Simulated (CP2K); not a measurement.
## A series of single points on ZrO₂

System: ZrO₂ (Fm-3m, 3 atoms in the cell).
Method: Kohn-Sham DFT of a periodic cell, PBEsol, GTH-PBE with UZH-TZVP basis, no spin polarisation (CP2K 2026.2).

The 6 runs differ only in the geometry, by an even scaling of the cell at fixed fractional positions. The structure derives from a Materials Project entry.

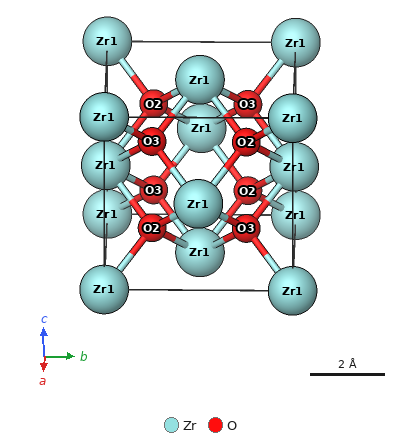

Figure 1. The structure of run 4 (ball-and-stick view of the cell 4 times as large as that of the calculation, set on its symmetry axes, seen at an oblique angle; atoms are numbered from 1 in the order of the input).

**Input of run 4**
```
&GLOBAL
  PROJECT zro2_eos
  RUN_TYPE ENERGY_FORCE
  PRINT_LEVEL LOW
&END GLOBAL
&FORCE_EVAL
  METHOD QS
  STRESS_TENSOR ANALYTICAL
  &DFT
    BASIS_SET_FILE_NAME BASIS_MOLOPT_UZH
    POTENTIAL_FILE_NAME POTENTIAL_UZH
    WFN_RESTART_FILE_NAME previous-RESTART.kp
    &MGRID
      CUTOFF 600
      REL_CUTOFF 60
      NGRIDS 4
    &END MGRID
    &QS
      METHOD GPW
      EPS_DEFAULT 1.0E-9
    &END QS
    &KPOINTS
      SCHEME MONKHORST-PACK 9 9 9
      GAMMA_CENTERED T
      SYMMETRY T
      SYMMETRY_BACKEND SPGLIB
    &END KPOINTS
    &SCF
      SCF_GUESS RESTART
      EPS_SCF 1.0E-6
      MAX_SCF 100
      ADDED_MOS 15
      CHOLESKY OFF
      EPS_EIGVAL 1.0E-7
      &DIAGONALIZATION ON
        ALGORITHM STANDARD
      &END DIAGONALIZATION
      &MIXING ON
        METHOD BROYDEN_MIXING
        ALPHA 0.4
        BETA 1.5
        NBUFFER 8
      &END MIXING
      &SMEAR ON
        METHOD FERMI_DIRAC
        ELECTRONIC_TEMPERATURE 1160.45
      &END SMEAR
    &END SCF
    &XC
      &XC_FUNCTIONAL
        &GGA_X_PBE_SOL
        &END GGA_X_PBE_SOL
        &GGA_C_PBE_SOL
        &END GGA_C_PBE_SOL
      &END XC_FUNCTIONAL
    &END XC
    &PRINT
      &KPOINTS ON
      &END KPOINTS
      &MULLIKEN ON
      &END MULLIKEN
      &MO ON
        ENERGIES T
        OCCUPATION_NUMBERS T
        &EACH
          QS_SCF 0
        &END EACH
        ADD_LAST NUMERIC
      &END MO
    &END PRINT
  &END DFT
  &SUBSYS
    &CELL
      A 3.6231132996 0.0000000000 0.0000000000
      B 1.8115566498 3.1377081582 0.0000000000
      C 1.8115566498 1.0459027194 2.9582596214
      PERIODIC XYZ
    &END CELL
    &COORD
      SCALED
      Zr  0.0000000000 0.0000000000 0.0000000000
      O   0.7500000000 0.7500000000 0.7500000000
      O   0.2500000000 0.2500000000 0.2500000000
    &END COORD
    &KIND Zr
      BASIS_SET TZVP-MOLOPT-PBE-GTH-q12
      POTENTIAL GTH-PBE-q12
    &END KIND
    &KIND O
      BASIS_SET TZVP-MOLOPT-PBE-GTH-q6
      POTENTIAL GTH-PBE-q6
    &END KIND
    &PRINT
      &ATOMIC_COORDINATES ON
      &END ATOMIC_COORDINATES
      &CELL ON
      &END CELL
    &END PRINT
  &END SUBSYS
  &PRINT
    &FORCES ON
    &END FORCES
    &STRESS_TENSOR ON
    &END STRESS_TENSOR
  &END PRINT
&END FORCE_EVAL
```

Command:
```bash
OMP_NUM_THREADS=2 cp2k.psmp -i zro2_eos.inp -o zro2_eos.out
```

Run 2 differs from it as follows:
```diff
-      A 3.6231132996 0.0000000000 0.0000000000
-      B 1.8115566498 3.1377081582 0.0000000000
-      C 1.8115566498 1.0459027194 2.9582596214
+      A 3.5506315053 0.0000000000 0.0000000000
+      B 1.7753157526 3.0749370830 0.0000000000
+      C 1.7753157526 1.0249790276 2.8990784841
```

**Results, with one run withheld**

```csv
run,volume per atom (Å³),"free energy per atom, from the lowest run given (meV)",pressure (GPa),gap on the mesh (eV)
1,10.331,28.67,16.81,3.59
2,10.551,?,?,?
3,10.770,0.00,4.50,3.48
4,11.210,1.81,−5.48,3.37
5,11.430,12.30,−9.74,3.32
6,11.650,27.70,−13.55,3.27
```

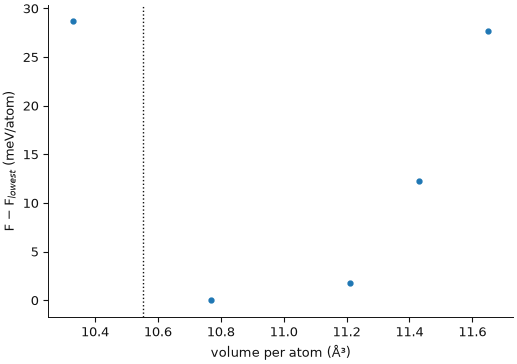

Figure 2. Free energy per atom of the runs given; the dotted line marks run 2.

Fit the runs given and predict run 2.

A cubic polynomial in V^(−2/3) (the Birch–Murnaghan form), fitted to the 5 runs given, misses them by at most 0.10 meV per atom. With x = V^(−2/3) − 0.20144 Å⁻², it reads F = −1.7391 − 1209 x + 4.6125e+05 x² + 1.451e+06 x³ (meV per atom). At run 2 it gives 9.97 meV per atom, and the run itself gives 10.13. The slope of the fit gives a pressure −dF/dV of 10.33 GPa there, and the run prints 10.34 GPa. The fit has its minimum at 10.954 Å³ per atom, where V d²F/dV² gives 250 GPa: the bulk modulus at this level, since symmetry fixes the shape and the positions. The gap on the mesh goes, without turning, from 3.59 eV in run 1 to 3.27 eV in run 6; run 2 has 3.54 eV. These are gaps of this functional on this mesh, which can miss the band edges; they aren't the measured gap.

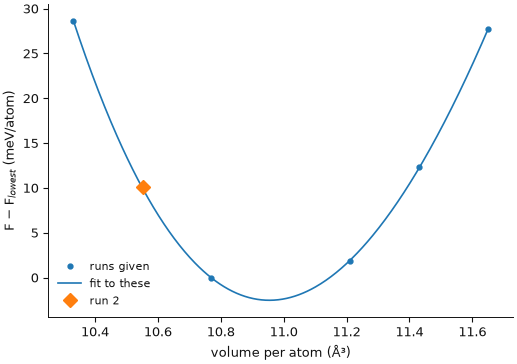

Figure 3. The fit and the withheld run.

**Some lines of the output (run 2)**
```
[...]
 CELL| Volume [angstrom^3]:                                            31.652048
 CELL_REF| Volume [angstrom^3]:                                        31.652048
                        Smear method:                                FERMI_DIRAC
  Step     Update method      Time    Convergence         Total energy    Change
  Fermi energy:                                                 0.44129692201712
  Total energy:                                               -78.78259178131320
  Total energy (extrapolated to T->0):                        -78.78259178126596
 MO| E(Fermi):            0.441297 a.u.         12.008300 eV
```

Time and hardware: 6 timed runs behind this (PBEsol single point; inputs of 3 atoms) took 70 s to 1.7 min of wall time each (median 79 s), on 2 threads of Intel Xeon Platinum 8488C (Sapphire Rapids). The hosts were shared with other jobs, which can slow a run.
